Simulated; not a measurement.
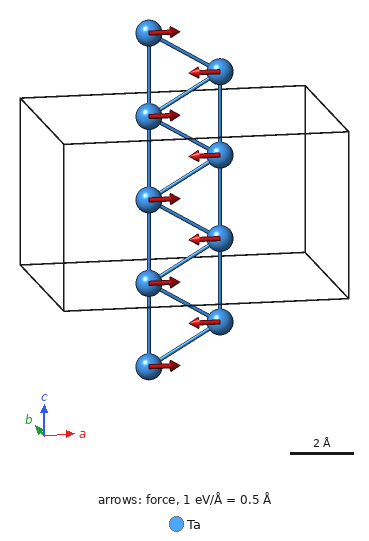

Starting geometry of a wire of composition Ta with the computed forces as red arrows. Style: ball-and-stick. Shown: the 2 repeat of the cell, with the vacuum cut short, slightly off an axis.

Case: strip chain of atoms.

Method: DFT PBE, scalar-relativistic, plane waves, PAW. (plane-wave cutoff 420 eV; k-point mesh 1 × 1 × 23; occupations gaussian; smearing width 0.05 eV; collinear spin; cell relaxed at fixed a, b, alpha, beta, gamma; force threshold 0.01 eV/Å; at most 45 steps)

Q: What follows when this structure is relaxed?

A: It isn't relaxed: the largest force vector, on Ta atoms, is 2.09 eV/Å. The atoms end up moving mostly along the starting forces (cosine between the two patterns 1.00). After 8 accepted moves (10 points after the start) the energy has fallen by 0.337 eV per cell of the calculation. The largest force component goes from 2.1 to 0.0011 eV/Å. The line search rejected the trial step at point 6 of the run, counted from 0. At 1 point the geometry stayed and the basis and grid were re-selected for the new cell (energy shift of less than 0.05 meV per cell of the calculation at most each time). The largest moves relative to the structure's centre, 0.12 Å, are those of Ta atoms. Along the periodic axis the drawn cell goes c 5.484 → 5.494 Å (+0.2 %). Some distances before and after: Ta–Ta 2.702 → 2.503 Å, Ta–Ta 2.742 → 2.747 Å. Bond angles that change, for instance: Ta–Ta–Ta 61.0° → 66.6°, Ta–Ta–Ta 120.5° → 123.3°, Ta–Ta–Ta 59.5° → 56.7°. The program noted that the starting moments weren't kept.

Limits of the set-up: the k-point mesh may be coarse for a cell with partly filled bands.

The PBE cell relaxation behind this (2 atoms in its input) took 1.9 min (wall time) on 2 threads of AMD EPYC 7R43 (Zen 3), with a peak memory of 0.62 GiB. The command was `dft run input.yaml --threads 2 --pin off --max-ram 5120MiB --backend cpu --events-out ev --progress --plain --runs-dir out`. The host was shared with other jobs. The program was a development build.
